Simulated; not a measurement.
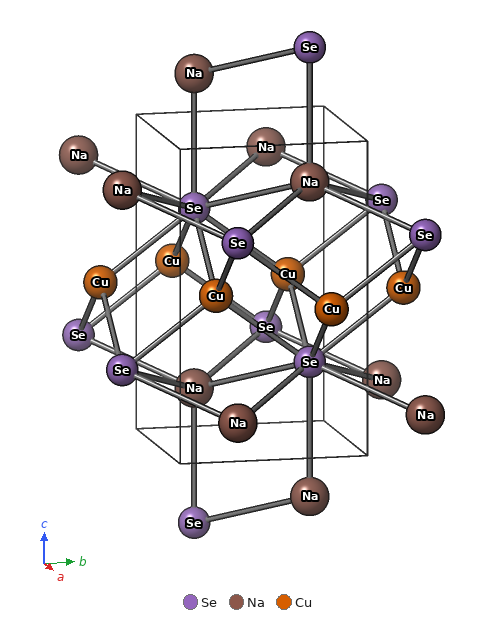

Structure drawing (ball-and-stick), viewed slightly off an axis. The edges of the simulation cell are marked. The first bonded neighbours in the surrounding cells are also shown.

```yaml
crystal:
  lattice:
    - [4.13964, 0.00000, 0.00000]
    - [0.00000, 4.13964, 0.00000]
    - [0.00000, 0.00000, 6.88593]
  atoms:
    - { symbol: Se, position: [0.25000, 0.25000, 0.72300] }
    - { symbol: Se, position: [0.75000, 0.75000, 0.27700] }
    - { symbol: Na, position: [0.25000, 0.25000, 0.15100] }
    - { symbol: Na, position: [0.75000, 0.75000, 0.84900] }
    - { symbol: Cu, position: [0.75000, 0.25000, 0.50000] }
    - { symbol: Cu, position: [0.25000, 0.75000, 0.50000] }
```

Run with DFT, PAW plane waves, PBE+U and these settings: a 420 eV plane-wave basis, Brillouin-zone sampling on a 6×6×4 mesh, Fermi-Dirac smearing of 0.056 eV, U_eff = 3.21 eV on Cu d, inter-site V terms, no spin polarisation.

Q: Predict the Bader charges.

A: Na +0.82 e; Cu +0.24 e; Se -1.07 e.

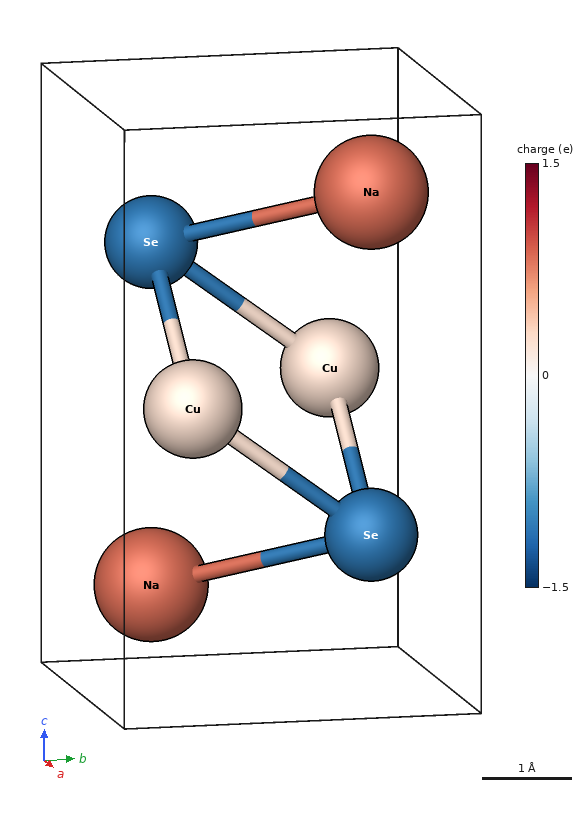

The atoms coloured by those charges.

The geometry is that of a structure as deposited in the Crystallography Open Database, scaled to 102.9 % of the listed volume, without relaxation. It went into a calculation with the program.

Time and hardware: the run behind this (6 atoms in its input) needed 77 s of wall time on one thread (processor not recorded). The program was a development build.
